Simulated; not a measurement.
**Energy of InP3 along a strain of the cell**

System: InP3 (8 atoms in the cell).
Method: DFT r2SCAN, scalar-relativistic, plane waves, PAW, no spin polarisation.

The 7 runs differ only in the geometry, by a strain of the cell at fixed fractional positions. Against run 4, the strain is εzz = η. The structure derives from an entry of the Crystallography Open Database.

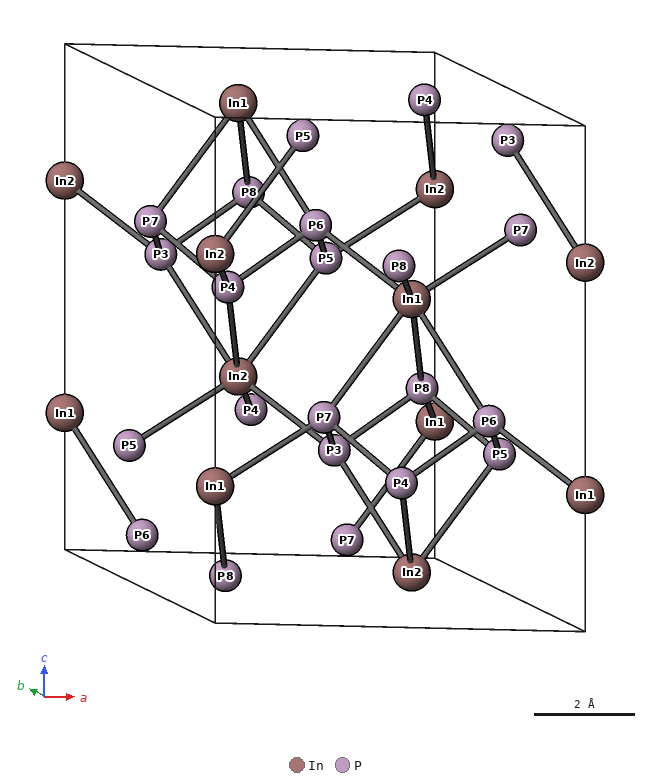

Figure 1. The structure of run 4 (ball-and-stick view of the cell 3 times as large as that of the calculation, set on its symmetry axes, seen slightly off an axis; atoms are numbered from 1 in the order of the input).

**Input of run 4**
```yaml
crystal:
  lattice:
    - [3.7414989627, 2.1601554333, 3.4703295363]
    - [-3.7414989627, 2.1601554333, 3.4703295363]
    - [0.0, -4.3203108666, 3.4703295363]
  atoms:
    - { symbol: In, position: [0.2702519987, 0.2702519987, 0.2702519987] }
    - { symbol: In, position: [0.7297480013, 0.7297480013, 0.7297480013] }
    - { symbol: P, position: [0.798289384, 0.2446976857, 0.798289384] }
    - { symbol: P, position: [0.798289384, 0.798289384, 0.2446976857] }
    - { symbol: P, position: [0.2446976857, 0.798289384, 0.798289384] }
    - { symbol: P, position: [0.201710616, 0.7553023143, 0.201710616] }
    - { symbol: P, position: [0.7553023143, 0.201710616, 0.201710616] }
    - { symbol: P, position: [0.201710616, 0.201710616, 0.7553023143] }
basis:
  ecutwfc: 500
kpoints:
  mp_grid: { grid: [6, 6, 6] }
hamiltonian:
  xc: r2scan
scf:
  occupations: { method: gaussian, width: 0.15 }
output:
  forces: true
  stress: true
  eigenvalues: true
```

Command:
```bash
dft run input.yaml --threads 2 --pin off --max-ram 5120MiB --backend cpu --events-out ev --progress --plain --runs-dir out
```

Run 2 differs from it as follows:
```diff
-    - [3.7414989627, 2.1601554333, 3.4703295363]
-    - [-3.7414989627, 2.1601554333, 3.4703295363]
-    - [0.0, -4.3203108666, 3.4703295363]
+    - [3.7414989627, 2.1601554333, 3.2681744177]
+    - [-3.7414989627, 2.1601554333, 3.2681744177]
+    - [0.0, -4.3203108666, 3.2681744177]
```

**Results, with one run withheld**

```tsv
run	strain parameter η (%)	free energy per atom, from the lowest run given (meV)	pressure (GPa)
1	−8.7379	23.93	4.53
2	−5.8252	?	?
3	−1.4563	0.00	−0.93
4	0.0000	4.38	−1.78
5	1.4563	11.43	−2.56
6	2.1845	15.91	−2.92
7	2.9126	20.99	−3.27
```

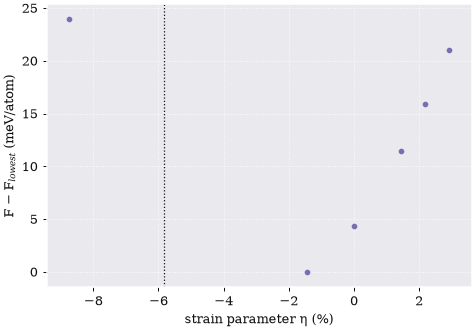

Figure 2. Free energy per atom of the runs given; the dotted line marks run 2.

Estimate the energy of run 2 from the others.

A cubic polynomial in the coordinate, fitted to the 6 runs given, misses them by under 0.01 meV per atom. With x = η + 0.6068, it reads F = 2.2207 + 3.1694 x + 0.64606 x² − 0.0088654 x³ (meV per atom). At run 2 it gives 4.53 meV per atom, and the run itself gives 4.50. The fit has its minimum at η = −2.9469 %.

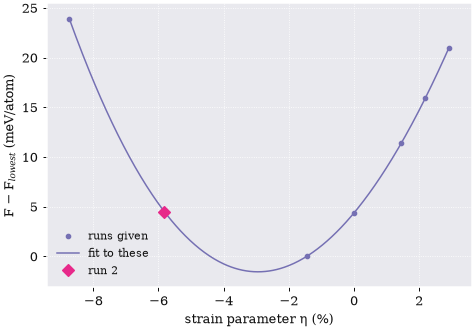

Figure 3. The fit and the withheld run.

**Output, shortened to warnings, some set-up lines, iterations and results (run 2)**
```
Basis set: ecut = 500 eV, 4007 PW (Γ), exchange–correlation on 160×160×160 points (64 copies of the dense FFT grid, shifted against one another)
Symmetry: 12 space group operations
k-points: 32 of 216
Initial density: superposition of atomic densities (neutral atoms: chi_scale 0, normalization atom), corrected by the library's trained network
[...]
SCF iter   1: F=—  HF=-15779.656740 eV  |F-HF|=—  |Δ(HF+E_count)|=         —  Δρ=6.87e-3  dr2=4.93e-2  dr2_τ=5.53e-2  ethr=1.77e-3  ⟨swp⟩=9.3  Hψ=6384  notcnv=0
SCF iter   2: F=—  HF=-15779.737721 eV  |F-HF|=—  |Δ(HF+E_count)|=   8.10e-2  Δρ=3.79e-3  dr2=1.41e-2  dr2_τ=3.25e-4  ethr=8.80e-5  ⟨swp⟩=2.0  Hψ=2312  notcnv=0  defer=3
SCF iter   3: F=—  HF=-15779.738990 eV  |F-HF|=—  |Δ(HF+E_count)|=   1.27e-3  Δρ=8.70e-4  dr2=9.02e-4  dr2_τ=3.89e-5  ethr=2.52e-5  ⟨swp⟩=2.2  Hψ=1976  notcnv=0  defer=3
SCF iter   4: F=—  HF=-15779.739353 eV  |F-HF|=—  |Δ(HF+E_count)|=   3.62e-4  Δρ=1.68e-4  dr2=5.54e-5  dr2_τ=1.22e-6  ethr=1.61e-6  ⟨swp⟩=2.5  Hψ=2020  notcnv=0  defer=3
SCF iter   5: F=—  HF=-15779.739368 eV  |F-HF|=—  |Δ(HF+E_count)|=   1.58e-5  Δρ=3.25e-5  dr2=3.26e-6  dr2_τ=1.11e-7  ethr=9.90e-8  ⟨swp⟩=2.0  Hψ=1842  notcnv=0  defer=3
SCF iter   6: F=—  HF=-15779.739369 eV  |F-HF|=—  |Δ(HF+E_count)|=   2.16e-7  Δρ=9.66e-6  dr2=2.34e-7  dr2_τ=1.86e-8  ethr=5.82e-9  ⟨swp⟩=3.0  Hψ=2291  notcnv=0  defer=3
SCF iter   7: F=-15779.739369 eV  HF=-15779.739369 eV  |F-HF|=4.86e-10  |Δ(HF+E_count)|=   2.69e-8  Δρ=3.24e-6  dr2=2.86e-8  dr2_τ=1.11e-9  ethr=1.79e-10  ⟨swp⟩=12.0  Hψ=5857 …
SCF 1 converged in 7 iterations: F = -15779.739369 eV  dr2 = 2.86e-8
SCF converged after 7 iterations
Free energy (F): -15779.739369 eV
Harris-Foulkes:  -15779.739369 eV  (|F-HF|=4.86e-10)
Internal energy: -15779.724339 eV  (E = F + TS)
E sigma→0 (E₀):  -15779.731854 eV
Entropy (-TS):   -0.015030 eV (-1.879 meV/atom)
Fermi energy:    8.344433 eV
--- Per-component energies (eV) ---
  E_band       = -40.866634
  E_kinetic    = 909.696236
  E_local      = -2865.885912  (includes V_loc(G=0)·N_el)
  E_nonlocal   = 937.014648
  E_hartree    = 1113.171012
  E_xc         = -752.743607
  E_vxc        = -604.385040  (∫ρ·V_xc dr)
  E_paw        = -11825.719905  (= ΣΔE_a)
  E_vpaw       = -675.770124  (= ΣTr[D̂ρ^β])
  E_aug_tail   = 0.000019  (compensation charges beyond the density's cutoff)
  E_vtau       = 32.121341  (kinetic-family band-sum trace: ∫τ·v_τ [+ j·A + Jᵃ·Aᵃ] dr)
  E_ewald      = -3296.642868
  E_core_change = 1.386039  (= ΣΔE_core)
  E_smearing   = -0.015030  (= −TS)
  E_closure    = -0.000000  (closes the sum)
  Σ components = -15779.739369   (vs F -15779.739369, Δ=0.00e0)
--- Forces (eV/Å), atoms counted from 1 ---
  atom   1  In     0.00000000     0.00000000     0.03523774
  atom   2  In    -0.00000000    -0.00000000    -0.03523774
  atom   3  P     -0.06115812     0.03530966    -0.25649762
  atom   4  P      0.00000000    -0.07061931    -0.25649762
  atom   5  P      0.06115812     0.03530966    -0.25649762
  atom   6  P      0.06115812    -0.03530966     0.25649762
  atom   7  P     -0.06115812    -0.03530966     0.25649762
  atom   8  P     -0.00000000     0.07061931     0.25649762
  max |Σ_I F_I| component: 5.55e-17 eV/Å
--- Stress (GPa, compression-positive) ---
        1.452301       0.000000       0.000000
        0.000000       1.452301       0.000000
        0.000000       0.000000       3.245402
  P = ⅓ Tr σ = 2.0500 GPa (20.500 kbar)
```

Cost: 7 timed runs behind this (r2SCAN single point; inputs of 8 atoms) took 7.9 to 13 s of wall time each (median 9.4 s), on 2 threads of virtual AMD Turin (Zen 5). The hosts were shared, so the times are rough. The program was a development build.
